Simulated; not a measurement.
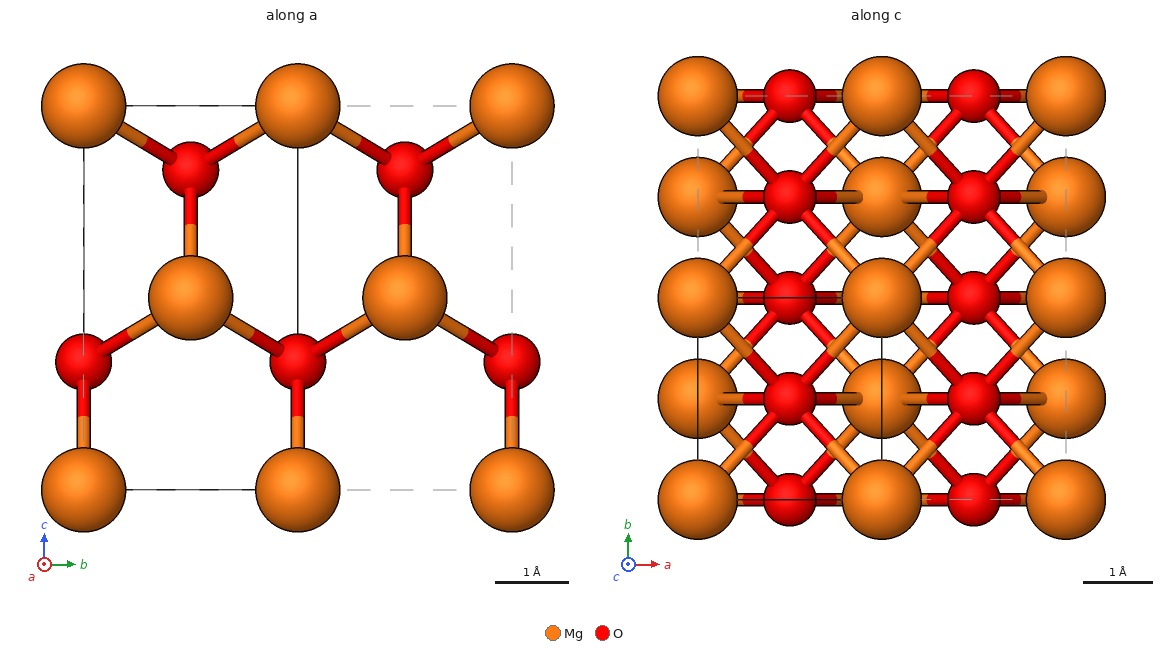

The image is a ball-and-stick drawing of a crystal, viewed along the a axis and along the c axis. The drawing covers 2×2×1 cells, and the solid lines enclose one conventional unit cell.

MgO, space group Amm2 (No. 38), a = 2.68 Å, b = 2.94 Å, c = 5.27 Å, α = 90.00°, β = 90.00°, γ = 90.00°.

Level of theory and settings: DFT PBE, scalar-relativistic, plane waves, PAW, a cutoff energy of 420 eV, k-points about 0.29 Å⁻¹ apart, Gaussian smearing of 0.05 eV, no spin polarisation.

Does it come out as a metal, or with a gap?

Answer. A semiconductor at this level, with a gap of 2.66 eV on the k-mesh (the true edges may lie between mesh points, so the gap can be somewhat smaller).

Give the pressure and its sign.

Answer. The computed pressure is -4.0 GPa (stretched: it would shrink). The stress isn't hydrostatic: its largest component is 10.4 GPa in size.

Provenance: a structure listed in the Materials Project. The cell was then strained or its atoms displaced on purpose. A calculation with the program used it as input.

The PBE single point behind this (2 atoms in its input) needed 3.3 s of wall time on one thread (processor not recorded). The command was `dft run input.yaml --threads 1 --pin off --max-ram 1228MiB --backend cpu --events-out ev --progress --plain --runs-dir out`. The program was a development build.
